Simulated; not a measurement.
Geometry relaxation of WSi6 (part 2 of 3)

The same run, continued: WSi6 (slab, 7 atoms in the cell); DFT PBEsol, scalar-relativistic, plane waves, PAW, spin-polarised; cutoff 420 eV, 8×8×1 k-mesh, Gaussian smearing of 0.05 eV, collinear spins. The structure derives from an entry of the Crystallography Open Database. The input holds or restrains some coordinates. It belongs to a series of runs on one base structure; here: W over the place (0/6, 2/6) of the surface cell, its height relaxed.

Geometry of the input (Å; fractional positions):
```
3.8417  0.0000  0.0000
0.0000  3.8417  0.0000
0.0000  0.0000  25.7913
Si 0.0000  0.5000  0.3296
Si 0.0000  0.0000  0.3822
Si 0.5000  0.0000  0.4349
Si 0.5000  0.5000  0.4873
Si 0.0000  0.5000  0.5400
Si 0.0000  0.0000  0.5916
W  0.0000  0.3333  0.6855
```

### What the program printed, continued
```
relax step   4: F+E_penalty+E_count = -13976.12463636 eV  Δ(F+E_penalty+E_count) = -4.545e-2 eV  max|allowed force component| = 5.779e-1 eV/Å  Δτ_max = 0.1950 Å  (9 SCF iters, dr2 threshold 1.00e-4 eV, accepted)
efield: sawtooth ramp at fractional position 0.9875 (handed on by an earlier solve), width 0.0400; the density the first Hamiltonian is built on has a dipole p = 0.103 e·Å; the dipole correction subtracts the counter field D = 4.91e-2 V/Å, which shifts the + side's vacuum level by -1.27 eV against the − side's; the planar-averaged density in the ramp window peaks in size at 8.6e-7 e/Å³
preconditioner: auto → LDOS  [metal: Δε(μ)=0.008 eV  Ē_g=6.210 eV  σ=0.050 eV  W_gap=0.09  n_scr=42 (ndim 8)  ℏωp=10.4 eV  f_vac=0.504  D(μ)=3.64/eV (n_scr^D=10)]
spin=Collinear: LDOS preconditioning applied to the charge; magnetization (m = ρ↑ − ρ↓) channel mixes plain (no charge-response kernel on spin).
density mixer auto → msr1: a metal under ldos (density of states about μ 1.15 of a free-electron gas's, 42 screened modes)
SCF 5 converged in 6 iterations: F = -13976.143418 eV  dr2 = 5.03e-6
relax step   5: F+E_penalty+E_count = -13976.14341800 eV  Δ(F+E_penalty+E_count) = -1.878e-2 eV  max|allowed force component| = 3.757e-2 eV/Å  Δτ_max = 0.0616 Å  (6 SCF iters, dr2 threshold 9.45e-5 eV, accepted)
efield: sawtooth ramp at fractional position 0.9875 (handed on by an earlier solve), width 0.0400; the density the first Hamiltonian is built on has a dipole p = 0.107 e·Å; the dipole correction subtracts the counter field D = 5.10e-2 V/Å, which shifts the + side's vacuum level by -1.32 eV against the − side's; the planar-averaged density in the ramp window peaks in size at 8.5e-7 e/Å³
preconditioner: auto → LDOS  [metal: Δε(μ)=0.020 eV  Ē_g=6.226 eV  σ=0.050 eV  W_gap=0.22  n_scr=34 (ndim 8)  ℏωp=10.4 eV  f_vac=0.504  D(μ)=4.17/eV (n_scr^D=10)]
spin=Collinear: LDOS preconditioning applied to the charge; magnetization (m = ρ↑ − ρ↓) channel mixes plain (no charge-response kernel on spin).
density mixer auto → msr1: a metal under ldos (density of states about μ 1.17 of a free-electron gas's, 42 screened modes)
SCF 6 converged in 7 iterations: F = -13976.143425 eV  dr2 = 6.03e-8
relax step   6: F+E_penalty+E_count = -13976.14342521 eV  Δ(F+E_penalty+E_count) = -7.211e-6 eV  max|allowed force component| = 4.014e-2 eV/Å  Δτ_max = 0.0000 Å  (7 SCF iters, accepted)
SCF iter   1: F=—  HF=-13976.143565 eV  |F-HF|=—  |Δ(HF+E_count)|=         —  Δρ=3.21e-4 (↑3.21e-4 ↓2.95e-4)  dr2=1.79e-4  dr2_m=3.11e-4  M=3.438 μB ∫|m|=3.700 μB  β_m=1.00  ethr=7.02e-6  p=0.108 e·Å  D=5.12e-2 V/Å  ΔV_dip=-1.32 eV  dr2_dipole=5.66e-6  V_vac-E_F(+/−)=4.19/5.52 eV  ⟨swp⟩=2.3  Hψ=2945  notcnv=0  defer=78
efield: sawtooth ramp at fractional position 0.9875 (handed on by an earlier solve), width 0.0400; the density the first Hamiltonian is built on has a dipole p = 0.108 e·Å; the dipole correction subtracts the counter field D = 5.12e-2 V/Å, which shifts the + side's vacuum level by -1.32 eV against the − side's; the planar-averaged density in the ramp window peaks in size at 8.5e-7 e/Å³
preconditioner: auto → LDOS  [metal: Δε(μ)=0.020 eV  Ē_g=6.224 eV  σ=0.050 eV  W_gap=0.22  n_scr=34 (ndim 8)  ℏωp=10.4 eV  f_vac=0.504  D(μ)=4.19/eV (n_scr^D=10)]
spin=Collinear: LDOS preconditioning applied to the charge; magnetization (m = ρ↑ − ρ↓) channel mixes plain (no charge-response kernel on spin).
SCF iter   2: F=—  HF=-13976.143551 eV  |F-HF|=—  |Δ(HF+E_count)|=         —  Δρ=7.53e-5 (↑7.53e-5 ↓5.93e-5)  dr2=1.20e-4  dr2_m=5.81e-6  M=3.442 μB ∫|m|=3.705 μB  β_m=0.30  ethr=4.72e-7  p=0.108 e·Å  D=5.13e-2 V/Å  ΔV_dip=-1.32 eV  dr2_dipole=2.03e-5  V_vac-E_F(+/−)=4.19/5.52 eV  ⟨swp⟩=2.0  Hψ=2565  notcnv=0  defer=78
Mixer restart at iter 2: flushing history
density mixer auto → msr1: a metal under ldos (density of states about μ 1.16 of a free-electron gas's, 42 screened modes)
SCF iter   3: F=—  HF=-13976.143529 eV  |F-HF|=—  |Δ(HF+E_count)|=   2.25e-5  Δρ=5.00e-5 (↑5.00e-5 ↓3.53e-5)  dr2=3.69e-5  dr2_m=2.12e-6  M=3.441 μB ∫|m|=3.705 μB  β_m=0.51  ethr=3.16e-7  p=0.108 e·Å  D=5.13e-2 V/Å  ΔV_dip=-1.32 eV  dr2_dipole=2.48e-6  V_vac-E_F(+/−)=4.19/5.52 eV  ⟨swp⟩=1.0  Hψ=1400  notcnv=0  defer=78
SCF iter   4: F=—  HF=-13976.143519 eV  |F-HF|=—  |Δ(HF+E_count)|=   1.01e-5  Δρ=1.17e-5 (↑1.17e-5 ↓1.02e-5)  dr2=9.23e-7  dr2_m=2.06e-7  M=3.441 μB ∫|m|=3.704 μB  β_m=0.59  ethr=9.71e-8  p=0.108 e·Å  D=5.13e-2 V/Å  ΔV_dip=-1.32 eV  dr2_dipole=2.14e-7  V_vac-E_F(+/−)=4.19/5.52 eV  ⟨swp⟩=2.2  Hψ=1808  notcnv=0  defer=78
SCF iter   5: F=—  HF=-13976.143520 eV  |F-HF|=—  |Δ(HF+E_count)|=   1.19e-6  Δρ=5.07e-6 (↑4.48e-6 ↓5.07e-6)  dr2=2.03e-7  dr2_m=5.22e-8  M=3.441 μB ∫|m|=3.704 μB  β_m=0.70  ethr=2.43e-9  p=0.108 e·Å  D=5.14e-2 V/Å  ΔV_dip=-1.33 eV  dr2_dipole=7.18e-8  V_vac-E_F(+/−)=4.19/5.52 eV  ⟨swp⟩=2.0  Hψ=2275  notcnv=0  defer=78
SCF iter   6: F=—  HF=-13976.143520 eV  |F-HF|=—  |Δ(HF+E_count)|=   3.48e-7  Δρ=1.69e-6 (↑1.69e-6 ↓1.50e-6)  dr2=3.24e-8  dr2_m=6.50e-9  M=3.441 μB ∫|m|=3.704 μB  β_m=0.79  ethr=5.34e-10  p=0.108 e·Å  D=5.14e-2 V/Å  ΔV_dip=-1.33 eV  dr2_dipole=3.52e-11  V_vac-E_F(+/−)=4.19/5.52 eV  ⟨swp⟩=2.3  Hψ=2056  notcnv=0  defer=78
SCF iter   7: F=-13976.143520 eV  HF=-13976.143520 eV  |F-HF|=3.47e-8  |Δ(HF+E_count)|=   3.43e-8  Δρ=8.18e-7 (↑8.18e-7 ↓3.82e-7)  dr2=3.02e-8  dr2_m=7.20e-10  M=3.441 μB ∫|m|=3.704 μB  ethr=8.54e-11  p=0.108 e·Å  D=5.14e-2 V/Å  ΔV_dip=-1.33 eV  dr2_dipole=1.26e-8  V_vac-E_F(+/−)=4.19/5.52 eV  ⟨swp⟩=13.1  Hψ=10664  notcnv=0
SCF 7 converged in 7 iterations: F = -13976.143520 eV  dr2 = 3.02e-8
relax step   7: F+E_penalty+E_count = -13976.14352005 eV  Δ(F+E_penalty+E_count) = -9.484e-5 eV  max|allowed force component| = 3.905e-3 eV/Å  Δτ_max = 0.0052 Å  (7 SCF iters, accepted)
```

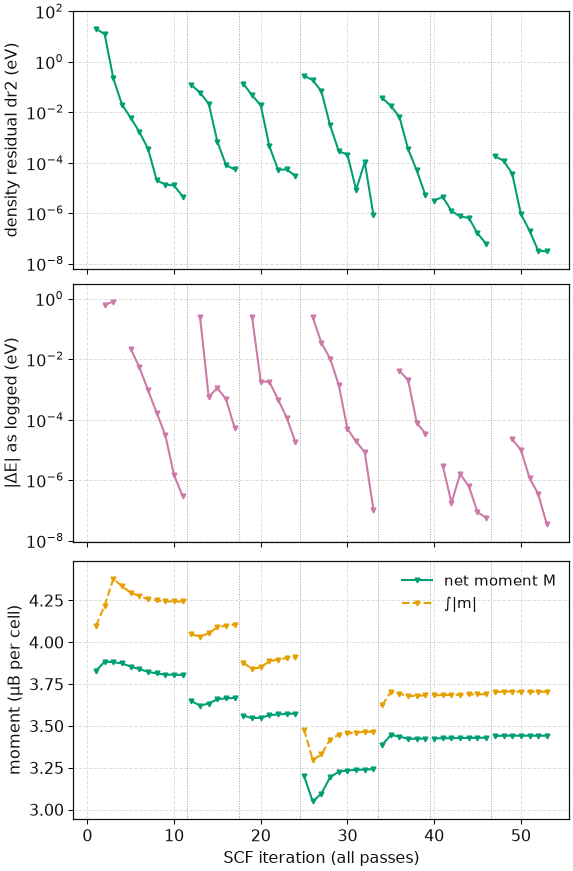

Figure 1. Convergence of the self-consistent field: density residual dr2, size of the energy change and magnetic moment against the SCF iteration. The dotted lines part the SCF passes of the relaxation: geometry steps, rejected trials and re-solves on a re-selected basis. The 7 passes take 6 to 11 iterations each, 53 in all. The net moment goes from 3.8 to 3.4 μB per cell.

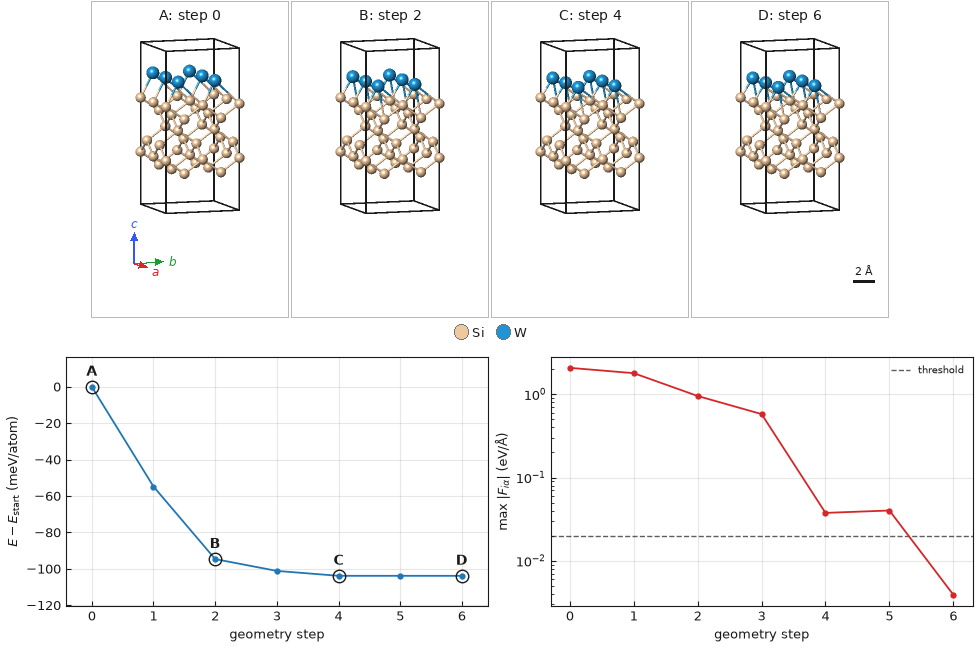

Figure 2. Frames of the restrained relaxation (ball-and-stick view of the 2 × 2 repeat of the cell, with the vacuum cut short, seen slightly off an axis) above the curves, on which the letters mark them (the first geometry is step 0 here and step 1 in the log).

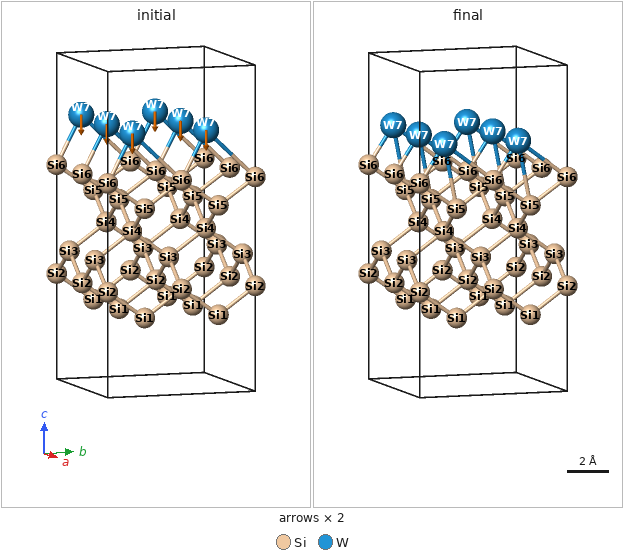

Figure 3. Before (left) and after (right) the restrained relaxation, at one scale (ball-and-stick view of the 2 × 2 repeat of the cell, with the vacuum cut short, seen slightly off an axis). The orange arrows give the displacements, magnified 2 times. W7 moves most: 0.52 Å. Si stays in place. The lattice vectors keep their values. Among the contacts that change: Si5–W7 3.806 → 3.296 Å, Si6–W7 2.738 → 2.293 Å. Among the angles that change: W7–Si6–W7 74.5° → 87.4°, Si6–W7–Si6 74.5° → 87.4°, Si5–Si6–W7 171.4° → 178.1°. The energy falls by 104 meV per atom in 6 geometry steps. Largest force component left free by the constraints: 2.1 eV/Å at the start, 0.0039 eV/Å at the end. (Atoms are counted from 1 in the order of the input.)

```
WARN: The output density's exchange-correlation potential varies sharply where the density is thin. Do not read a vacuum level from v_tot or v_xc, or from such a field of the output density. On a cell that repeats whose density bears no net charge and no dipole along the vacuum's axis use v_es (v_loc + v_h of the components); under efield.dipole_correction with no amplitude use v_es + v_field, which holds any external_charges[].barrier, or the levels of the report's work_function block, which leave it out; under a non-zero efield.amplitude the vacuum is tilted and has no level; on a cell that repeats and bears such a dipole with no correction it is tilted too, and efield.dipole_correction with no amplitude gives each side of its ramp a level where efield: is served; in a cell that repeats whose density bears a net charge (total_charge, or a fill off its count) it is curved and has none; of a slab under crystal.periodic whose density bears no net charge use v_es, which has a level on each side, short of where the two are joined; of another it falls or rises all the way out and has none; of a slab beside external_charges read slab_vacuum_level instead, which it has where they leave it neutral. The grid or the basis barely resolves most such structure, and the values can differ between equally converged runs; as a rule a tighter scf.convergence.dr2_threshold does not remove it. Where the density itself ripples (under the LDA too) a higher basis.ecutwfc lessens it. The files hold the spikes' plane waves up to the density's cutoff. Files: v_tot_of_output_density and the like, and their columns of v_z.tsv (output.write_potential); v_xc_of_output_density and the like, and their columns of v_comp_z.tsv (output.write_potential_components). Measured: with its Gaussian average of σ = 0.25 Å subtracted twice, the exchange-correlation potential is over 0.1 eV at 19 of the grid points where the equally averaged density (valence and model cores) is under 1e-3 e/Å³, and 0.190 eV at the most among them, at an averaged density of 3.9e-9 e/Å³. The input density's (outcome.potential() and, of a run that writes arrays, v_tot and v_xc) is over 0.1 eV, so measured, at 26 points of its own thin density, 0.376 eV at the most. See output.write_potential in the manual, Limitations
SCF converged after 7 iterations
Magnetization: 3.4407 μB (20.7203 up, 17.2797 down)
Absolute magnetization: 3.7060 μB (∫|ρ↑−ρ↓|, with the PAW one-centre terms)
Spin contamination: 0.1777 ħ² per cell (⟨S²⟩ above its minimum at these occupations)
Per-site moments (μB) at R_I (Å): [(-0.01300156980924668, 0.9704316149709971), (0.0016416467914595267, 0.9704316149709971), (-0.000581317763828799, 0.9685416405328042), (0.009211996104882434, 0.9685416405328042), (0.049380290653350506, 0.9641614138988636), (-0.014420102096387619, 0.9457777890402053), (1.6608188527041807, 0.9457777890402053)]
Free energy (F): -13976.143520 eV
Harris-Foulkes:  -13976.143520 eV  (|F-HF|=3.47e-8)
Internal energy: -13976.138250 eV  (E = F + TS)
E sigma→0 (E₀):  -13976.140885 eV
Entropy (-TS):   -0.005270 eV (-0.753 meV/atom)
Fermi energy:    -0.179706 eV
Dipole field:    D = 0.051307 V/Å  (p = 0.107929 e·Å, saw-weighted, corrected)
Work function:   Φ+ = 4.1916 eV   Φ− = 5.5149 eV
Levels:          The Fermi level and band energies are counted from a zero that moves with the ramp; work functions are not
--- Per-component energies (eV) ---
  E_band       = -506.074210
  E_kinetic    = 679.248997
  E_local      = -14379.502053  (includes V_loc(G=0)·N_el)
  E_nonlocal   = 164.989131
  E_hartree    = 6839.851608
  E_xc         = -583.563676
  E_vxc        = -506.746360  (∫ρ·V_xc dr)
  E_paw        = -11429.849392  (= ΣΔE_a)
  E_vpaw       = -142.316587  (= ΣTr[D̂ρ^β])
  E_aug_tail   = -0.000026  (compensation charges beyond the density's cutoff)
  E_efield     = 0.002769  (sawtooth field / dipole correction)
  E_vefield    = -1.439388  (∫n·V_field dr)
  E_ewald      = 4732.273236
  E_core_change = 0.411156  (= ΣΔE_core)
  E_smearing   = -0.005270  (= −TS)
  E_closure    = -0.000000  (closes the sum)
  Σ components = -13976.143520   (vs F -13976.143520, Δ=0.00e0)
--- Forces (eV/Å), atoms counted from 1 ---
  atom   1  Si     0.00000000     0.01961559     0.04166185
  atom   2  Si     0.00000000    -0.02409469     0.00188896
  atom   3  Si     0.00000000     0.01358962    -0.05841573
  atom   4  Si     0.00000000     0.06411163    -0.06792001
  atom   5  Si     0.00000000     0.07604457     0.07542548
  atom   6  Si     0.00000000    -1.11039709     0.01133651
  atom   7  W      0.00000000     0.96114155    -0.00390531
  max |Σ_I F_I| component: 7.18e-5 eV/Å
--- Band table (eV; the first three rows and the last of 50) ---
  k-point 0 ↑: bands = ["-74.5333", "-39.0015", "-38.9173", "-38.8918", "-11.8063", "-10.6404", "-8.9275", "-6.8045", "-4.7324", "-3.2564", "-2.8722", "-2.7015", "-2.2391", "-2.0778", "-1.6381", "-1.2565", "-1.1973", "-0.8410", "-0.4854", "-0.1688", "-0.0939", "0.3801", "0.8431", "1.1198", "1.5922", "2.0371", "2.3177", "2.6051"]
  k-point 1 ↑: bands = ["-74.5333", "-39.0029", "-38.9188", "-38.8916", "-11.6728", "-10.5146", "-8.7943", "-6.8364", "-4.7871", "-3.9174", "-3.0765", "-2.7846", "-2.6014", "-2.1362", "-1.6171", "-1.5699", "-1.1251", "-0.9061", "-0.8322", "-0.2037", "-0.1238", "0.8328", "1.1572", "1.7139", "1.7604", "2.5226", "2.5727", "2.7369"]
```

Run time: the PBEsol relaxation behind this (7 atoms in its input) took 17 min on one thread of Intel Xeon at 2.5 GHz (Skylake/Cascade Lake), with a peak memory of 0.84 GiB. The command was `dft run input.yaml --threads 1 --pin off --max-ram 2560MiB --backend cpu --events-out ev --progress --plain --runs-dir out`. The host was shared, so the time is rough. The program was a development build.
